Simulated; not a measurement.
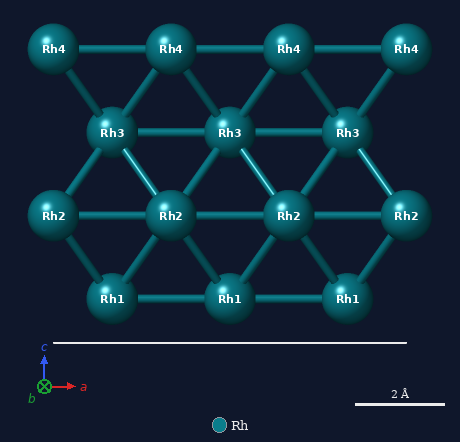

A slab of composition Rh (cut from the Fm-3m phase), before the constrained relaxation. The picture is a ball-and-stick view of the 3 × 3 repeat of the cell, outlined in the plane, without the vacuum, seen along the b axis.

Case: clean slab, lower half held. The slab is the (1 0 0) face of Rh. 2 atoms are held fixed.

All numbers below come from an electronic-structure code, DFT PBEsol, scalar-relativistic, plane waves, PAW.

The input:
```yaml
crystal:
  lattice:
    - [2.6728587948, 0.0, 0.0]
    - [0.0, 2.6728587948, 0.0]
    - [0.0, 0.0, 22.6699897369]
  atoms:
    - { symbol: Rh, position: [0.5, 0.5, 0.3749450308] }
    - { symbol: Rh, position: [0.0, 0.0, 0.4583150103] }
    - { symbol: Rh, position: [0.5, 0.5, 0.5416849897] }
    - { symbol: Rh, position: [0.0, 0.0, 0.6250549692] }
basis:
  ecutwfc: 420
kpoints:
  mp_grid: { grid: [11, 11, 1] }
hamiltonian:
  xc: pbesol
scf:
  occupations: { method: gaussian, width: 0.1 }
output:
  forces: true
  eigenvalues: true
relax:
  adjacent_minimum: "off"
  f_tol: 0.03
  max_steps: 70
  constraints: [{ sites: [0, 1] }]
efield:
  axis: 3
  dipole_correction: true
```

Predict the outcome.

The atom that moves furthest is Rh4 (0.069 Å along the normal (−c)). The cell stays as it was. Among the contacts that change: Rh3–Rh4 2.673 → 2.621 Å. The energy falls by 21.6 meV per cell of the calculation in 2 accepted moves (3 points after the start). The largest force component left free by the constraints goes from 0.57 to 0.011 eV/Å. 1 step only repeated the SCF at the same geometry. The run took about 50 core-seconds on a shared host.

The end point in the same view:

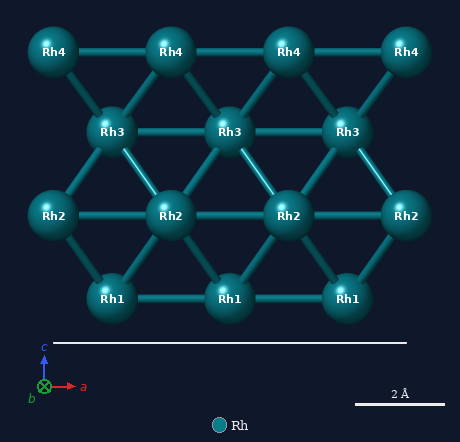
